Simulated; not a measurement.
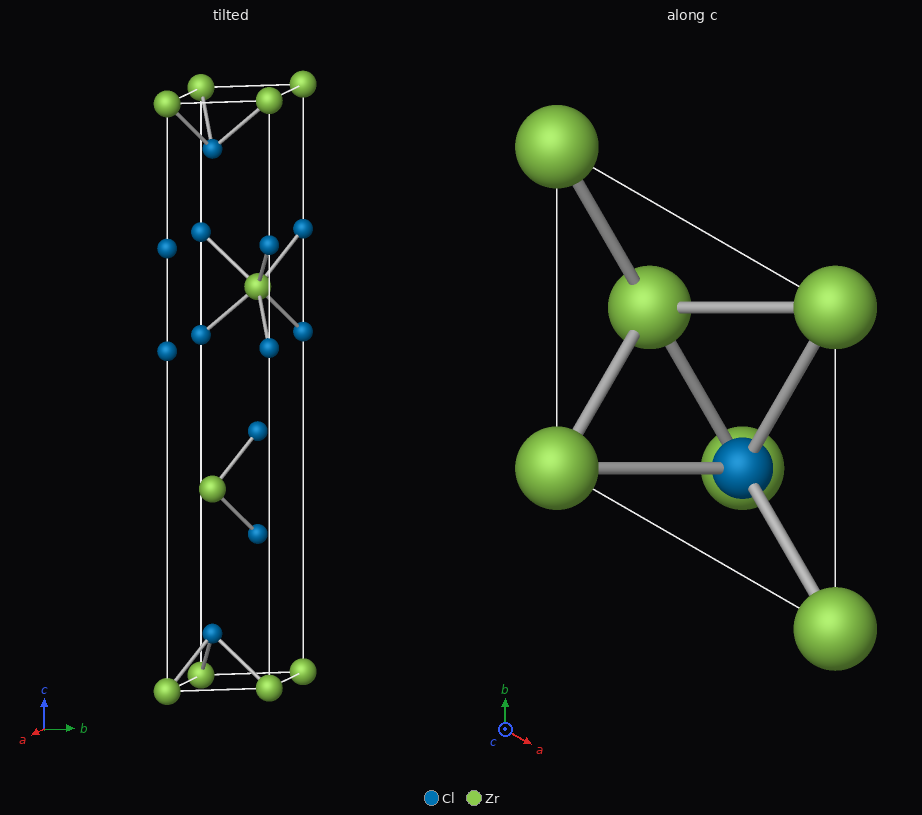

This ball-and-stick model is shown slightly off an axis and along the c axis. The parallelepiped is the conventional unit cell. Cell: a = 3.38 Å, b = 3.38 Å, c = 19.39 Å, α = 90.00°, β = 90.00°, γ = 120.00°.

About the cell: it is a structure as deposited in the Crystallography Open Database, scaled to 100.2 % of the listed volume, and it is unrelaxed. The program was used for an electronic-structure calculation on it.

Question: Notes on the structure:

Answer: Chemical formula ZrCl2. Space group: R3m (No. 160). Lattice: rhombohedral (trigonal R). Cell content 3 Zr, 6 Cl; Z = 3. Cl is linked to three Zr in a trigonal pyramidal arrangement at about 2.6 Å. The Zr atoms are each bonded to six Cl in a trigonal prismatic arrangement at about 2.6 Å. Some metal-metal contacts may not be counted. The contacts within bonding distance build ZrCl2 layers parallel to (001).

Run with DFT, PAW plane waves, PBE and these settings: a plane-wave cutoff of 420 eV, k-points about 0.24 Å⁻¹ apart, Gaussian smearing of 0.045 eV, no spin polarisation.

Question: What is the band gap, if any?

Answer: A semiconductor at this level, with a gap of 0.88 eV on the k-mesh.

Question: What net charge does each kind of atom have (Bader)?

Answer: Zr +1.39 e; Cl -0.69 e.

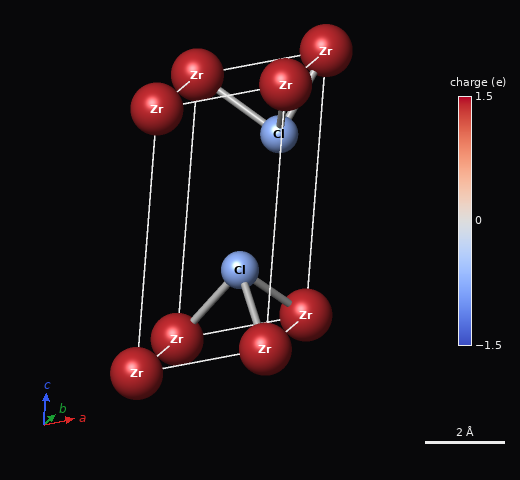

The atoms coloured by those charges. The run's cell of 3 atoms is drawn in a reduced setting, so axes and origin can differ from the first picture.

Question: Is this the optimised geometry for these settings?

Answer: No. The largest force is 0.14 eV/Å, on Cl. The pressure is 2.6 GPa, so the cell would expand.

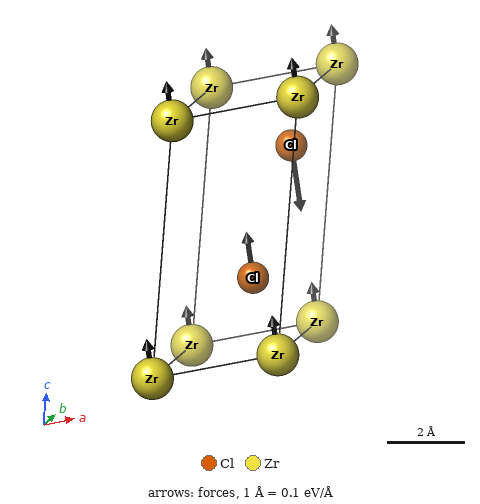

The forces as arrows. The run's cell of 3 atoms is drawn in a reduced setting, so axes and origin can differ from the first picture.

Timing: the run behind this (3 atoms in its input) needed 29 s on one thread (processor not recorded). The program was a development build.
